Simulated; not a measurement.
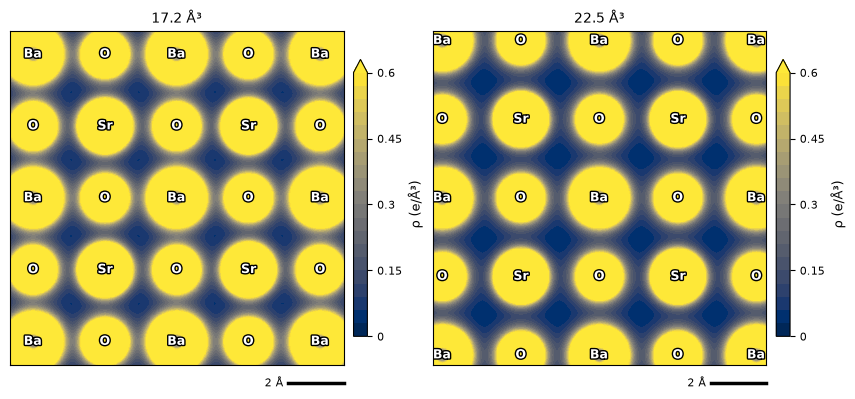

BaSrO₂. The valence electron density of cells scaled evenly to different volumes (given per atom above each panel), on the (110) plane of each (indices in the axes of the cell below), at one length scale and on one colour scale.

A structure from a database of computed crystals, not necessarily the ambient phase.

All numbers below come from an electronic-structure code, DFT PBE, scalar-relativistic, plane waves, PAW.

Core electrons are frozen (PAW), and the valence fields are smoothed inside the atomic spheres.

The largest cell:

```
CELL_PARAMETERS angstrom
3.99450 0.00000 0.00000
0.00000 3.99450 0.00000
0.00000 0.00000 5.64163
ATOMIC_POSITIONS crystal
Ba 0.50000 0.50000 0.50000
Sr 0.00000 0.00000 0.00000
O 0.50000 0.50000 0.00000
O 0.00000 0.00000 0.50000
```

| volume (Å³/atom) | Sr–O contact in the plane (Å) | ρ at its midpoint (e/Å³) | pressure (GPa) | gap on the mesh (eV) | 
| --- | --- | --- | --- | --- |
| 17.18 | 2.578 | 0.233 | 14.2 | 1.76 | 
| 19.72 | 2.699 | ? | ? | ? | 
| 22.50 | 2.821 | 0.139 | −7.4 | 2.54 | 

### Estimate the missing row, and compare with the calculation.

Over the known rows ln ρ falls by 2.13 per Å of Sr–O distance (the line through the two), which gives 0.180 e/Å³ at 2.699 Å; the calculation gives 0.184 e/Å³. For the pressure, a straight line in volume between the neighbouring rows gives 3.9 GPa; the calculation gives 0.0, lower because pressure rises ever faster on compression. For the gap on the mesh, a straight line in volume between the neighbouring rows gives 2.13 eV; the calculation gives 2.29.

Wall time of the runs with 4 atoms in the input: PBE single point (2 runs), 6.1 to 8.5 s each on one thread of Arm Neoverse V2; PBE cell relaxation, 49 s on one thread of Arm Neoverse V1. Launch command: `dft run input.yaml --threads 1 --pin off --max-ram 2560MiB --backend cpu --events-out ev --progress --plain --runs-dir out`. This isn't a like-for-like benchmark. The hosts were shared with other jobs. The program was a development build.
